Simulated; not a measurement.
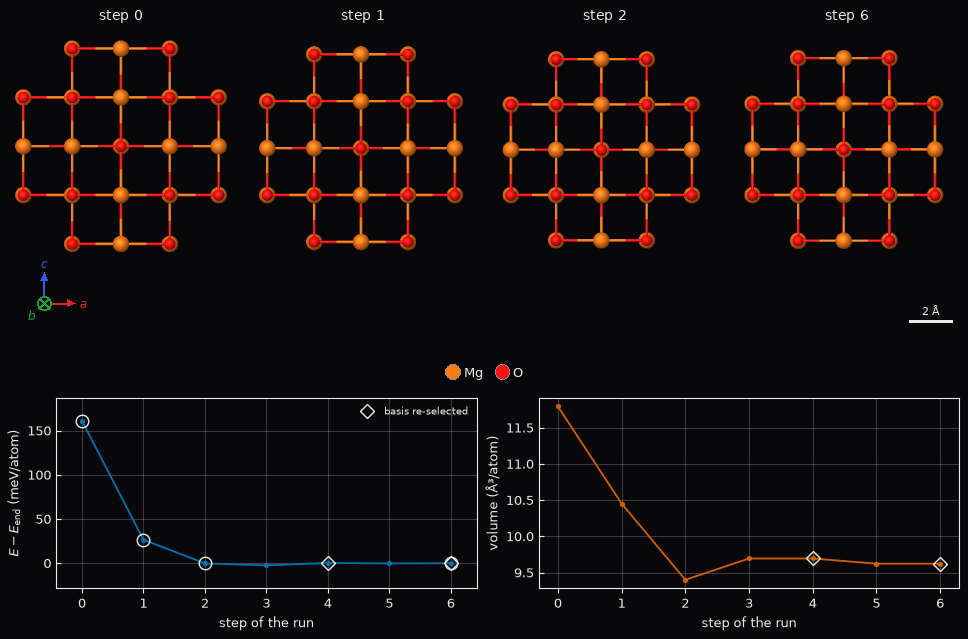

Frames of a relaxation of a crystal of MgO (a generated structure, set up in Fm-3m) (coarse preliminary run), marked on the history of the run. Style: ball-and-stick. Shown: the conventional cell (4 times the calculation's cell), along the b axis. Lengths and directions refer to the drawn axes.

Case: Ba → Mg on all its sites, cell and atoms relaxed.

Theory: DFT PBE, scalar-relativistic, plane waves, PAW.

The input:
```yaml
crystal:
  lattice:
    - [0.0, 2.2762548358, 2.2762548358]
    - [2.2762548358, 0.0, 2.2762548358]
    - [2.2762548358, 2.2762548358, 0.0]
  atoms:
    - { symbol: Mg, position: [0.0, 0.0, 0.0] }
    - { symbol: O, position: [0.5, 0.5, 0.5] }
basis:
  ecutwfc: 420
kpoints:
  mp_grid: { grid: [8, 8, 8] }
hamiltonian:
  xc: pbe
scf:
  occupations: { method: gaussian, width: 0.1 }
output:
  forces: true
  stress: true
  eigenvalues: true
relax:
  adjacent_minimum: "off"
  f_tol: 0.05
  max_steps: 60
  cell: { stress_tol: 0.5 }
```

Command:
```bash
dft run input.yaml --threads 1 --pin off --max-ram 2560MiB --backend cpu --events-out ev --progress --plain --runs-dir out
```

Q: What happens along the run?

A: After 4 accepted moves (6 points after the start) the energy has fallen by 161 meV per atom. All forces vanish by symmetry, so only the cell relaxes. The pressure goes from −20.02 to −0.02 GPa. The SCF was repeated twice at an unchanged geometry on a basis and grid sized afresh for the cell, which shifted the energy by 2.7 meV per atom at most. No atom moves by more than 0.005 Å relative to the cell. The drawn cell changes as follows: a = b = c 4.553 → 4.254 Å (−6.6 %); the volume changes by −18.4 %. Near-neighbour distances that change, for instance: Mg1–O2 2.276 → 2.127 Å. The space group stays Fm-3m (No. 225). The run took 3 s on 1 thread of Intel(R) Xeon(R) 6975P-C (Granite Rapids), on a shared host, peak memory 0.33 GiB. Energy changes below include the shifts from bases selected anew. From step 0 to 1: volume −11.4 %, energy −135 meV per atom. From step 1 to 2: volume −10.1 %, energy −26.8 meV per atom. From step 2 to 6: volume +2.4 %, energy +0.2 meV per atom.

```tsv
step	E − E(0), meV/atom	pressure, GPa	volume, Å³/atom	note
0	0.00	-20.02	11.794	
1	-134.50	-9.95	10.453	
2	-161.32	4.29	9.401	
3	-163.52	-0.49	9.695	
4	-160.86	-1.11	9.695	same geometry, new basis
5	-161.37	0.02	9.623	
6	-161.10	-0.02	9.623	same geometry, new basis
```
